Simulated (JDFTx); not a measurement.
## CuAu: geometry relaxation (part 3 of 3)

The same run, continued: CuAu (P4/mmm, 2 atoms in the cell); Kohn-Sham DFT of a periodic cell, PBE, SG15-PBE-1.2, no spin polarisation (JDFTx 1.7.0 (patched build)); cutoff 1360.57 eV, 4×4×4 k-mesh, fermi-dirac of 0.05 eV. The structure derives from an entry of the Crystallography Open Database.

Geometry of the input (Å; fractional positions):
```
2.8107  0.0000  0.0000
0.0000  2.8107  0.0000
0.0000  0.0000  3.6850
Au 0.0000  0.0000  0.0000
Cu 0.5000  0.5000  0.5000
```

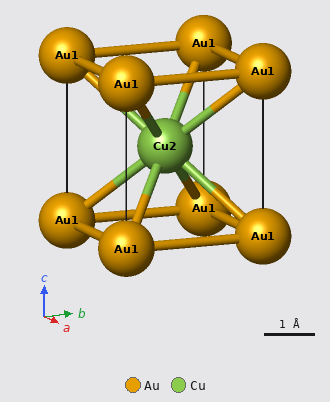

Fig. 1: The geometry at step 5 of the log (ball-and-stick view of the cell of the calculation, seen slightly off an axis; atoms are numbered from 1 in the order of the input).

## Output, continued
```
-------- Electronic minimization -----------
Will mix electronic density at each iteration.
	FillingsUpdate:  mu: +0.643502081  nElectrons: 38.000000
	FillingsUpdate:  mu: +0.864899523  nElectrons: 38.000000
SCF: Cycle:  0   F: -319.086900895338999   dF: -4.657e-01   |Residual|: 1.182e+00   |deigs|: 4.253e-02
	FillingsUpdate:  mu: +0.728682235  nElectrons: 38.000000
SCF: Cycle:  1   F: -319.672872032671535   dF: -5.860e-01   |Residual|: 5.109e-01   |deigs|: 2.111e-01
	FillingsUpdate:  mu: +0.722572716  nElectrons: 38.000000
[... 11 further cycles ...]
SCF: Cycle: 13   F: -319.974343760134673   dF: -4.666e-10   |Residual|: 1.498e-06   |deigs|: 3.028e-06
	FillingsUpdate:  mu: +0.730416101  nElectrons: 38.000000
SCF: Cycle: 14   F: -319.974343760278032   dF: -1.434e-10   |Residual|: 1.476e-06   |deigs|: 1.754e-06
SCF: Converged (|Delta E|<1.000000e-09 for 2 iters).

Setting wave functions to eigenvectors of Hamiltonian
# Lattice vectors:
R =
[      5.71795            0            0  ]
[            0      5.71795            0  ]
[            0            0       5.8617  ]
unit cell volume = 191.648

# Strain tensor in Cartesian coordinates:
[    0.0765132            0            0  ]
[            0    0.0765132            0  ]
[            0            0    -0.158242  ]

# Stress tensor in Cartesian coordinates [Eh/a0^3]:
[ -0.000261339            0            0  ]
[            0 -0.000261339            0  ]
[            0            0 -0.000219718  ]

# Ionic positions in lattice coordinates:
ion Au   0.000000000000000   0.000000000000000   0.000000000000000 1
ion Cu   0.500000000000000   0.500000000000000   0.500000000000000 1

# Forces in Cartesian coordinates:
force Au  -0.000000000000000   0.000000000000000   0.000000000000000 1
force Cu  -0.000000000000000  -0.000000000000000   0.000000000000000 1

# Energy components:
   Eewald =     -227.8652659412129537
       EH =       81.8701797063915251
     Eloc =     -208.4769258364851794
      Enl =      -60.8712206279730736
      Exc =      -30.1485899194530909
       KE =      125.5176363155814840
-------------------------------------
     Etot =     -319.9741863031513276
       TS =        0.0001574571267028
-------------------------------------
        F =     -319.9743437602780318

LatticeMinimize: Iter:   7  F: -319.974343760278032  |grad|_K:  1.417e-02  alpha:  1.000e+00  linmin:  5.196e-01

-------- Electronic minimization -----------
Will mix electronic density at each iteration.
	FillingsUpdate:  mu: +0.730416101  nElectrons: 38.000000
	FillingsUpdate:  mu: +0.652595741  nElectrons: 38.000000
SCF: Cycle:  0   F: -319.828375839052228   dF: +3.600e-03   |Residual|: 4.814e-01   |deigs|: 4.969e-03
	FillingsUpdate:  mu: +0.705377356  nElectrons: 38.000000
SCF: Cycle:  1   F: -319.939356766969411   dF: -1.110e-01   |Residual|: 1.789e-01   |deigs|: 9.457e-02
	FillingsUpdate:  mu: +0.687442760  nElectrons: 38.000000
[... 10 further cycles ...]
SCF: Cycle: 12   F: -319.975402638803018   dF: -4.017e-10   |Residual|: 4.825e-06   |deigs|: 1.096e-06
	FillingsUpdate:  mu: +0.689269722  nElectrons: 38.000000
SCF: Cycle: 13   F: -319.975402638973776   dF: -1.708e-10   |Residual|: 1.878e-06   |deigs|: 2.446e-06
SCF: Converged (|Delta E|<1.000000e-09 for 2 iters).

Setting wave functions to eigenvectors of Hamiltonian
# Lattice vectors:
R =
[       5.8425            0            0  ]
[            0       5.8425            0  ]
[            0            0       5.8634  ]
unit cell volume = 200.146

# Strain tensor in Cartesian coordinates:
[    0.0999623            0            0  ]
[            0    0.0999623            0  ]
[            0            0    -0.157999  ]

# Stress tensor in Cartesian coordinates [Eh/a0^3]:
[ -1.06025e-06            0            0  ]
[            0 -1.06025e-06            0  ]
[            0            0  3.62145e-06  ]

# Ionic positions in lattice coordinates:
ion Au   0.000000000000000   0.000000000000000   0.000000000000000 1
ion Cu   0.500000000000000   0.500000000000000   0.500000000000000 1

# Forces in Cartesian coordinates:
force Au   0.000000000000000  -0.000000000000000   0.000000000000000 1
force Cu   0.000000000000000   0.000000000000000   0.000000000000000 1

# Energy components:
   Eewald =     -224.5957043496359802
       EH =       83.7982929862634478
     Eloc =     -213.6444315410575143
      Enl =      -60.8882083113890147
      Exc =      -30.1213165065394364
       KE =      125.4761618953243527
-------------------------------------
     Etot =     -319.9752058270340740
       TS =        0.0001968119397233
-------------------------------------
        F =     -319.9754026389737760

LatticeMinimize: Iter:   8  F: -319.975402638973776  |grad|_K:  1.349e-04  alpha:  1.000e+00  linmin: -3.738e-01

-------- Electronic minimization -----------
Will mix electronic density at each iteration.
	FillingsUpdate:  mu: +0.689269722  nElectrons: 38.000000
	FillingsUpdate:  mu: +0.689152749  nElectrons: 38.000000
SCF: Cycle:  0   F: -319.975388446463739   dF: -2.790e-04   |Residual|: 9.748e-03   |deigs|: 1.340e-05
	FillingsUpdate:  mu: +0.689245858  nElectrons: 38.000000
SCF: Cycle:  1   F: -319.975400145736103   dF: -1.170e-05   |Residual|: 3.990e-03   |deigs|: 3.236e-04
	FillingsUpdate:  mu: +0.689217907  nElectrons: 38.000000
[... 6 further cycles ...]
SCF: Cycle:  8   F: -319.975403392972225   dF: -4.000e-10   |Residual|: 2.737e-06   |deigs|: 1.194e-06
	FillingsUpdate:  mu: +0.689242493  nElectrons: 38.000000
SCF: Cycle:  9   F: -319.975403393127806   dF: -1.556e-10   |Residual|: 8.481e-07   |deigs|: 1.243e-06
SCF: Converged (|Delta E|<1.000000e-09 for 2 iters).

Setting wave functions to eigenvectors of Hamiltonian
# Lattice vectors:
R =
[      5.84564            0            0  ]
[            0      5.84564            0  ]
[            0            0      5.85737  ]
unit cell volume = 200.155

# Strain tensor in Cartesian coordinates:
[     0.100554            0            0  ]
[            0     0.100554            0  ]
[            0            0    -0.158863  ]

# Stress tensor in Cartesian coordinates [Eh/a0^3]:
[ -7.51864e-08            0            0  ]
[            0 -7.51864e-08            0  ]
[            0            0  2.45308e-06  ]

# Ionic positions in lattice coordinates:
ion Au   0.000000000000000   0.000000000000000   0.000000000000000 1
ion Cu   0.500000000000000   0.500000000000000   0.500000000000000 1

# Forces in Cartesian coordinates:
force Au   0.000000000000000   0.000000000000000   0.000000000000000 1
force Cu   0.000000000000000   0.000000000000000   0.000000000000000 1

# Energy components:
   Eewald =     -224.5921770259620871
       EH =       83.8003648100897891
     Eloc =     -213.6499995353005090
      Enl =      -60.8882201141610153
      Exc =      -30.1212859961868205
       KE =      125.4761119932263540
-------------------------------------
     Etot =     -319.9752058682943243
       TS =        0.0001975248334814
-------------------------------------
        F =     -319.9754033931278059

LatticeMinimize: Iter:   9  F: -319.975403393127806  |grad|_K:  8.454e-05  alpha:  1.000e+00  linmin: -8.287e-01

-------- Electronic minimization -----------
Will mix electronic density at each iteration.
	FillingsUpdate:  mu: +0.689242493  nElectrons: 38.000000
	FillingsUpdate:  mu: +0.692872692  nElectrons: 38.000000
SCF: Cycle:  0   F: -319.975092638359399   dF: -1.385e-03   |Residual|: 2.889e-02   |deigs|: 5.501e-05
	FillingsUpdate:  mu: +0.690369441  nElectrons: 38.000000
SCF: Cycle:  1   F: -319.975309412124489   dF: -2.168e-04   |Residual|: 1.190e-02   |deigs|: 3.880e-03
	FillingsUpdate:  mu: +0.691141702  nElectrons: 38.000000
[... 7 further cycles ...]
SCF: Cycle:  9   F: -319.975402201429688   dF: -3.538e-10   |Residual|: 3.623e-06   |deigs|: 1.974e-06
	FillingsUpdate:  mu: +0.690893286  nElectrons: 38.000000
SCF: Cycle: 10   F: -319.975402201581915   dF: -1.522e-10   |Residual|: 2.121e-06   |deigs|: 2.002e-06
SCF: Converged (|Delta E|<1.000000e-09 for 2 iters).

Setting wave functions to eigenvectors of Hamiltonian
LatticeMinimize: 	Wolfe criterion not satisfied: alpha: 1  (E-E0)/|gdotd0|: 0.808271  gdotd/gdotd0: -2.66768 (taking cubic step)

-------- Electronic minimization -----------
Will mix electronic density at each iteration.
	FillingsUpdate:  mu: +0.690893286  nElectrons: 38.000000
	FillingsUpdate:  mu: +0.688278969  nElectrons: 38.000000
SCF: Cycle:  0   F: -319.975247191386302   dF: -7.135e-04   |Residual|: 2.063e-02   |deigs|: 2.822e-05
	FillingsUpdate:  mu: +0.690095542  nElectrons: 38.000000
SCF: Cycle:  1   F: -319.975357555091477   dF: -1.104e-04   |Residual|: 8.482e-03   |deigs|: 2.767e-03
	FillingsUpdate:  mu: +0.689558534  nElectrons: 38.000000
[... 6 further cycles ...]
SCF: Cycle:  8   F: -319.975403604906035   dF: -6.589e-10   |Residual|: 3.858e-06   |deigs|: 1.557e-06
	FillingsUpdate:  mu: +0.689717443  nElectrons: 38.000000
SCF: Cycle:  9   F: -319.975403605119709   dF: -2.137e-10   |Residual|: 2.486e-06   |deigs|: 8.050e-07
SCF: Converged (|Delta E|<1.000000e-09 for 2 iters).

Setting wave functions to eigenvectors of Hamiltonian
# Lattice vectors:
R =
[      5.84667            0            0  ]
[            0      5.84667            0  ]
[            0            0      5.85246  ]
unit cell volume = 200.057

# Strain tensor in Cartesian coordinates:
[     0.100746            0            0  ]
[            0     0.100746            0  ]
[            0            0     -0.15957  ]

# Stress tensor in Cartesian coordinates [Eh/a0^3]:
[ -2.18178e-06            0            0  ]
[            0 -2.18178e-06            0  ]
[            0            0  -8.7098e-07  ]

# Ionic positions in lattice coordinates:
ion Au   0.000000000000000   0.000000000000000   0.000000000000000 1
ion Cu   0.500000000000000   0.500000000000000   0.500000000000000 1

# Forces in Cartesian coordinates:
force Au  -0.000000000000000  -0.000000000000000   0.000000000000000 1
force Cu  -0.000000000000000   0.000000000000000   0.000000000000000 1

# Energy components:
   Eewald =     -224.6288729689005379
       EH =       83.7784849975840302
     Eloc =     -213.5917325204154054
      Enl =      -60.8880151858981762
      Exc =      -30.1215755630765969
       KE =      125.4765054013443262
-------------------------------------
     Etot =     -319.9752058393622747
       TS =        0.0001977657574300
-------------------------------------
        F =     -319.9754036051197090

LatticeMinimize: Iter:  10  F: -319.975403605119709  |grad|_K:  1.103e-04  alpha:  2.811e-01  linmin: -1.402e-02
LatticeMinimize: Converged (|Delta F|<1.000000e-06 for 2 iters).

Dumping 'run.eigStats' ...
	eMin: -3.443265 at state 0 ( [ +0.000000 +0.000000 +0.000000 ] spin 0 )
	HOMO: +0.668986 at state 15 ( [ +0.500000 +0.500000 +0.000000 ] spin 0 )
	mu  : +0.689717
	LUMO: +0.693986 at state 11 ( [ +0.250000 +0.250000 +0.500000 ] spin 0 )
	eMax: +1.408378 at state 0 ( [ +0.000000 +0.000000 +0.000000 ] spin 0 )
	HOMO-LUMO gap: +0.025000
	Optical gap  : +0.078504 at state 11 ( [ +0.250000 +0.250000 +0.500000 ] spin 0 )
Done!
```

## Trajectory as extended XYZ (Å, eV, eV/Å), 11 frames, from step=0 to step=10
```
2
Lattice="2.8108 0.0000 0.0000 0.0000 2.8108 0.0000 0.0000 0.0000 3.6850" Properties=species:S:1:pos:R:3:forces:R:3 step=0 energy=-8706.84845
Au    0.0000    0.0000    0.0000    0.0000   0.0000   0.0000
Cu    1.4054    1.4054    1.8425    0.0000   0.0000   0.0000
2
Lattice="2.8216 0.0000 0.0000 0.0000 2.8216 0.0000 0.0000 0.0000 3.6900" Properties=species:S:1:pos:R:3:forces:R:3 step=1 energy=-8706.85682
Au    0.0000    0.0000    0.0000    0.0000   0.0000   0.0000
Cu    1.4108    1.4108    1.8450    0.0000   0.0000   0.0000
2
Lattice="2.8496 0.0000 0.0000 0.0000 2.8496 0.0000 0.0000 0.0000 3.6961" Properties=species:S:1:pos:R:3:forces:R:3 step=2 energy=-8706.86785
Au    0.0000    0.0000    0.0000    0.0000   0.0000   0.0000
Cu    1.4248    1.4248    1.8481    0.0000   0.0000   0.0000
2
Lattice="2.8579 0.0000 0.0000 0.0000 2.8579 0.0000 0.0000 0.0000 3.6791" Properties=species:S:1:pos:R:3:forces:R:3 step=3 energy=-8706.87074
Au    0.0000    0.0000    0.0000    0.0000   0.0000   0.0000
Cu    1.4290    1.4290    1.8396    0.0000   0.0000   0.0000
2
Lattice="2.8793 0.0000 0.0000 0.0000 2.8793 0.0000 0.0000 0.0000 3.6167" Properties=species:S:1:pos:R:3:forces:R:3 step=4 energy=-8706.87657
Au    0.0000    0.0000    0.0000    0.0000   0.0000   0.0000
Cu    1.4397    1.4397    1.8084    0.0000   0.0000   0.0000
2
Lattice="3.0189 0.0000 0.0000 0.0000 3.0189 0.0000 0.0000 0.0000 3.4168" Properties=species:S:1:pos:R:3:forces:R:3 step=5 energy=-8706.91919
Au    0.0000    0.0000    0.0000    0.0000   0.0000   0.0000
Cu    1.5095    1.5095    1.7084    0.0000   0.0000   0.0000
2
Lattice="3.0276 0.0000 0.0000 0.0000 3.0276 0.0000 0.0000 0.0000 3.3847" Properties=species:S:1:pos:R:3:forces:R:3 step=6 energy=-8706.92723
Au    0.0000    0.0000    0.0000    0.0000   0.0000   0.0000
Cu    1.5138    1.5138    1.6924    0.0000   0.0000   0.0000
2
Lattice="3.0258 0.0000 0.0000 0.0000 3.0258 0.0000 0.0000 0.0000 3.1019" Properties=species:S:1:pos:R:3:forces:R:3 step=7 energy=-8706.94546
Au    0.0000    0.0000    0.0000    0.0000   0.0000   0.0000
Cu    1.5129    1.5129    1.5509    0.0000   0.0000   0.0000
2
Lattice="3.0917 0.0000 0.0000 0.0000 3.0917 0.0000 0.0000 0.0000 3.1028" Properties=species:S:1:pos:R:3:forces:R:3 step=8 energy=-8706.97427
Au    0.0000    0.0000    0.0000    0.0000   0.0000   0.0000
Cu    1.5459    1.5459    1.5514    0.0000   0.0000   0.0000
2
Lattice="3.0934 0.0000 0.0000 0.0000 3.0934 0.0000 0.0000 0.0000 3.0996" Properties=species:S:1:pos:R:3:forces:R:3 step=9 energy=-8706.97429
Au    0.0000    0.0000    0.0000    0.0000   0.0000   0.0000
Cu    1.5467    1.5467    1.5498    0.0000   0.0000   0.0000
2
Lattice="3.0939 0.0000 0.0000 0.0000 3.0939 0.0000 0.0000 0.0000 3.0970" Properties=species:S:1:pos:R:3:forces:R:3 step=10 energy=-8706.97430
Au    0.0000    0.0000    0.0000    0.0000   0.0000   0.0000
Cu    1.5470    1.5470    1.5485    0.0000   0.0000   0.0000
```

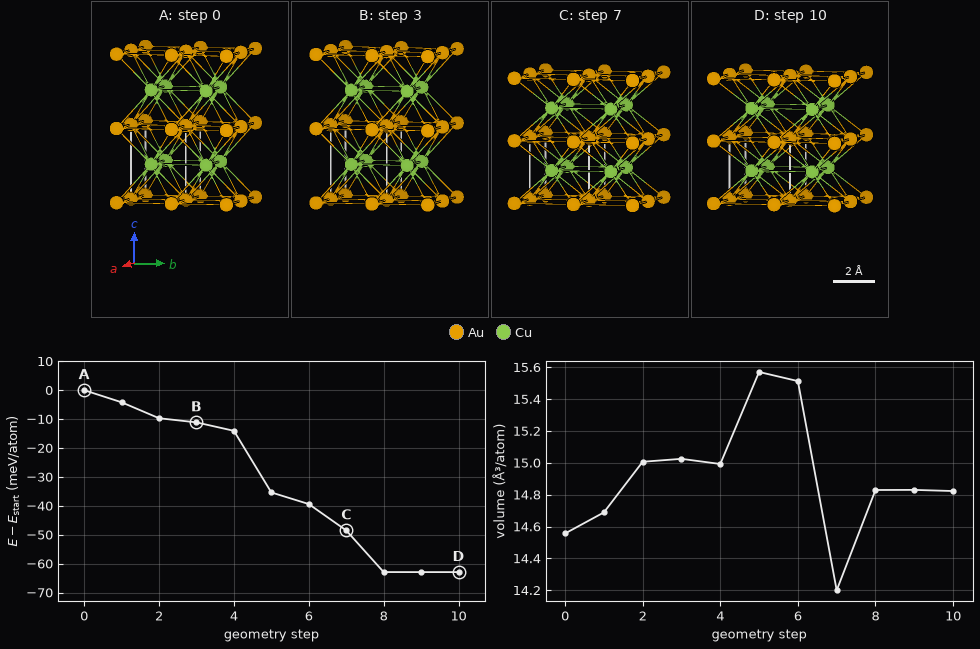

Fig. 2: Frames of the relaxation (ball-and-stick view of the cell of the calculation, repeated 2 × 2 × 2, seen at an oblique angle) above the curves, on which the letters mark them (steps are counted from 0).

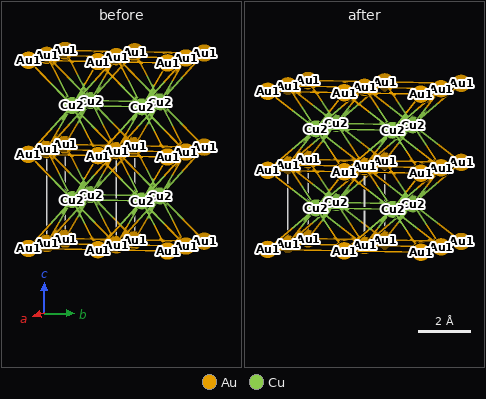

Fig. 3: Before (left) and after (right) the relaxation, at one scale (ball-and-stick view of the cell of the calculation, repeated 2 × 2 × 2, seen at an oblique angle). No atom moves by more than 0.005 Å relative to the cell. The volume changes by +1.8 %, with a = b 2.811 → 3.094 Å (+10.1 %), c 3.685 → 3.097 Å (−16.0 %). Distances before and after: Au1–Au1 2.811 → 3.094 Å, Cu2–Cu2 2.811 → 3.094 Å, Au1–Cu2 2.710 → 2.680 Å. The space group (tolerance 0.01 Å) goes from P4/mmm (No. 123) to Pm-3m (No. 221). The energy falls by 62.9 meV per atom in 10 geometry steps. All forces vanish by symmetry, so only the cell relaxes. (Atoms are counted from 1 in the order of the input.)

## Results in brief

```tsv
quantity	value
outcome	converged
space group (tolerance 0.01 Å)	P4/mmm (123) → Pm-3m (221)
electrons treated	38
free energy	−8706.9743 eV
Fermi energy	18.768 eV
gap on the k-point mesh	none (metallic)
pressure	0.05 GPa
final volume	29.65 Å³
largest force (length of the vector) at the end	under 0.001 eV/Å
final cell	a = 3.094 Å, b = 3.094 Å, c = 3.097 Å, α = 90.00°, β = 90.00°, γ = 90.00°
hardware	1 thread of Arm Neoverse V2, 24 GiB of memory available, shared host
```

## Remarks

Points of doubt noted for this run: coarse mesh. Spin–orbit coupling is left out, which matters for Au. The k-point mesh may be coarse for a cell of this size, so the results may not be converged.
